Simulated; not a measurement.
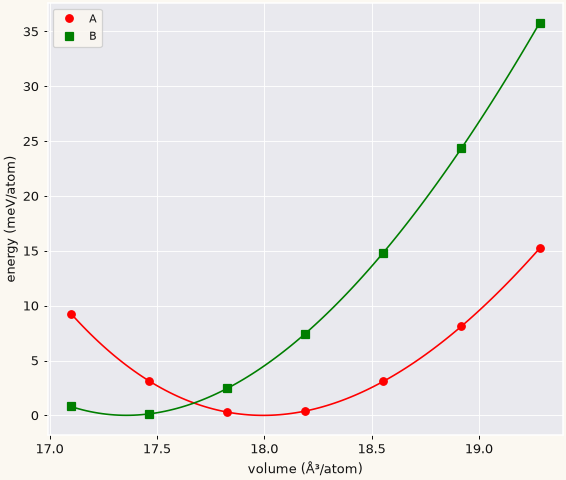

The figure compares two calculations of the energy against volume, each curve from its own zero. The first is for Ga, space group P2_1/m (No. 11).

The cell holds 2 atoms.

Computed with an electronic-structure code: all-electron LAPW DFT, no spin polarisation; energies at scaled volumes of the given cell, shape and fractions fixed, counted from the fit's minimum, third-order Birch-Murnaghan fit. Level: PBEsol.

- k mesh: 10×8×7
- occupations: Fermi–Dirac
- smearing width: 0.05 eV
- potentials: all electron LAPW, scalar relativistic
- program settings: basis error eV/atom 0.001

In the second, the level changes from PBEsol to LDA.

> Which of A and B is the second calculation, and what did the change do?

B. The equilibrium volume falls from 18.00 to 17.36 Å³/atom (−3.6 %) and the bulk modulus rises from 60.5 to 65.0 GPa (+7.4 %).

For both, limits of the calculation: the atomic fractions, and in a volume scan the shape, are frozen while scaling, which makes layered, chain and framework solids too stiff.

V0 and the bulk modulus come from third-order Birch–Murnaghan fits.

Wall times with 2 atoms in the input: PBEsol equation of state, 2.8 min; LDA equation of state, 2.8 min. They ran on one thread of AMD EPYC 7R43 (Zen 3). This isn't a like-for-like benchmark. The hosts were shared, and the program was a development build.
